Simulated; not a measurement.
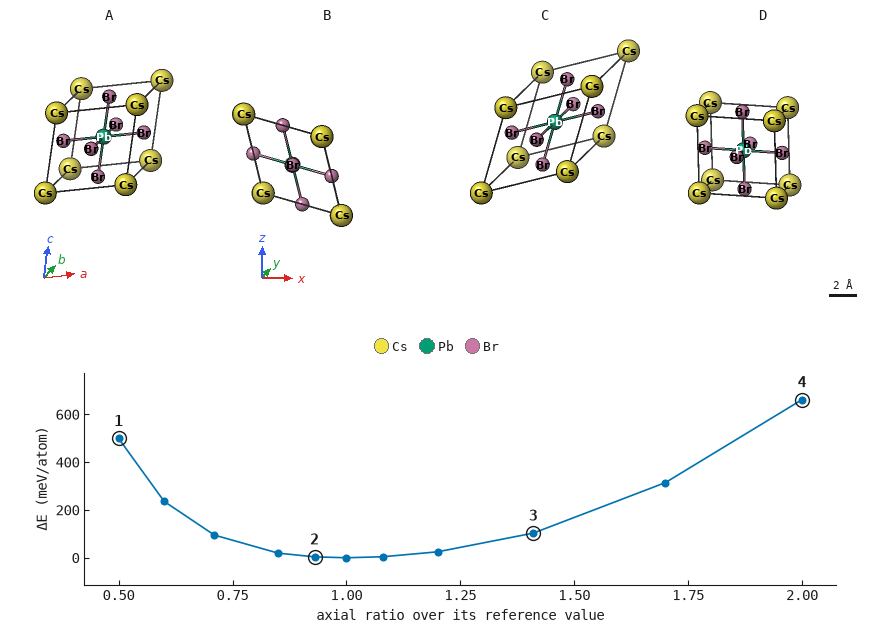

Crystalline CsPbBr₃ (Pm-3m): the ratio of the cell's length along [111] to its lengths across, counted as 1 for the reference, is changed at fixed volume (a trigonal path), with the atoms kept at their fractional coordinates. x, y and z are the Cartesian axes of the input. The frames are shuffled; the numbered points of the plot belong to them. The picture is a ball-and-stick view of the cell of the calculation, seen slightly off an axis.

Method: DFT PBE, scalar-relativistic, plane waves, PAW. (plane-wave cutoff 420 eV; k-point mesh 6 × 6 × 6; occupations gaussian; smearing width 0.05 eV; no spin polarisation). Energies (free energies at the smearing named) are counted from the cell as listed in its source, which wasn't relaxed.

Q: Which frame belongs to which numbered point?

A: Point 1 is frame B (the relative ratio 0.50, 499 meV/atom); 2 is frame D (the relative ratio 0.93, 4 meV/atom); 3 is frame A (the relative ratio 1.41, 103 meV/atom); 4 is frame C (the relative ratio 2.00, 662 meV/atom). The lowest computed point lies at the relative ratio 1.00 (0 meV/atom). At the ends of the scan the energy is 499 meV/atom (0.50) and 662 meV/atom (2.00). The unrelaxed reference is under a pressure of 1.5 GPa. The distortion takes the space group from Pm-3m to R-3m. At the relative ratio 2.00 the cell of the drawing goes a 5.870 → 6.589 Å, b 5.870 → 6.589 Å, c 5.870 → 6.589 Å, α 90.0° → 60.0°, β 90.0° → 60.0°, γ 90.0° → 60.0°.

Run times: 11 of the runs behind this (PBE single point; inputs of 5 atoms) took 6.4 to 13 s of wall time each (median 9.7 s), on one thread of Arm Neoverse V1. Launch command: `dft run input.yaml --threads 1 --pin off --max-ram 2560MiB --backend cpu --events-out ev --progress --plain --runs-dir out`. The hosts were shared, so the times are rough. The program was a development build.
